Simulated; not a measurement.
```xyz
12
Lattice="5.6374 0.0000 0.0000 0.0000 5.5727 0.0000 -0.0517 0.0000 5.5740" Properties=species:S:1:pos:R:3 pbc="T T T"
Hg    2.8187    2.7863    0.0000
Hg    2.7929    0.0000    2.7870
Pd   -0.0259    2.7863    2.7870
Pd    0.0000    0.0000    0.0000
F     0.8302    0.9573    3.7670
F     4.7296    3.7437    4.5941
F     1.8480    4.7124    0.8158
F     3.7635    1.9261    1.9712
F     4.7555    4.6153    1.8071
F     0.8561    1.8290    0.9800
F     3.7377    0.8603    4.7582
F     1.8222    3.6466    3.6028
```

Space group P2_1/c; the calculation finds a residual pressure of about −5 GPa at this fixed cell; spin-polarised. The cell comes from a database of computed structures, not from a measurement.

Theory: DFT r2SCAN, scalar-relativistic, plane waves, PAW.

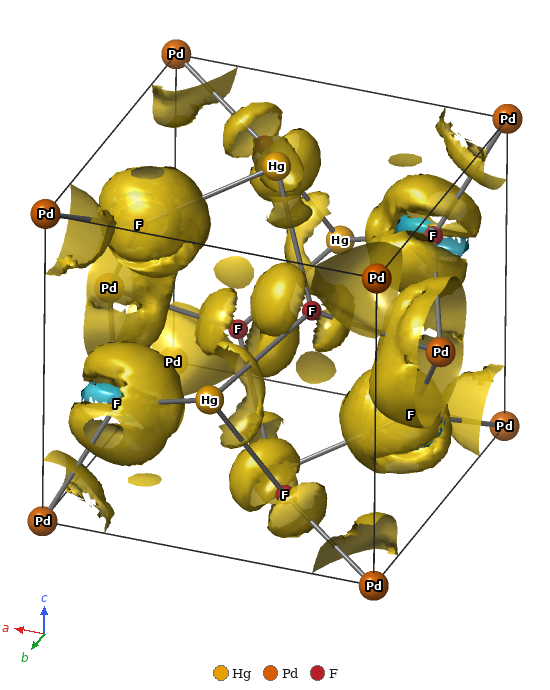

HgPdF$_{4}$. Where the hole sits when 0.25 electron is taken from the 12-atom cell of the calculation (uniform compensating background, atoms fixed); the change of density for each carrier, counted positive where the carrier is: yellow surfaces at +0.008 and cyan ones at −0.008 1/Å³, in the conventional cell seen at an oblique angle (the regions close to the nuclei are left out). Cores are masked to 0.9 Å (Hg), 0.9 Å (Pd) and 0.6 Å (F).

Core electrons are frozen (PAW), so the fields are smoothed inside the atomic spheres.

On which atoms does the carrier sit?

Summed over atomic cells sized by the Bader volumes, the hole divides as F about 55 %, Pd about 30 % and Hg about 15 %; the most favoured element is Pd, which fills 20 % of the volume.
Over the whole cell, outside the cores, it is densest at the edge of the masked core of F.
Screening moves a further 0.1 e the other way for each carrier.
These are shares of the net change, screening included; the states that take the carrier can be more concentrated.
The cell's moment goes from 4.00 to 3.75 μB.

Run times: 5.4 min (hole) and 5.4 min (base cell), on 4 threads of Arm Neoverse N1, with other jobs on the host.
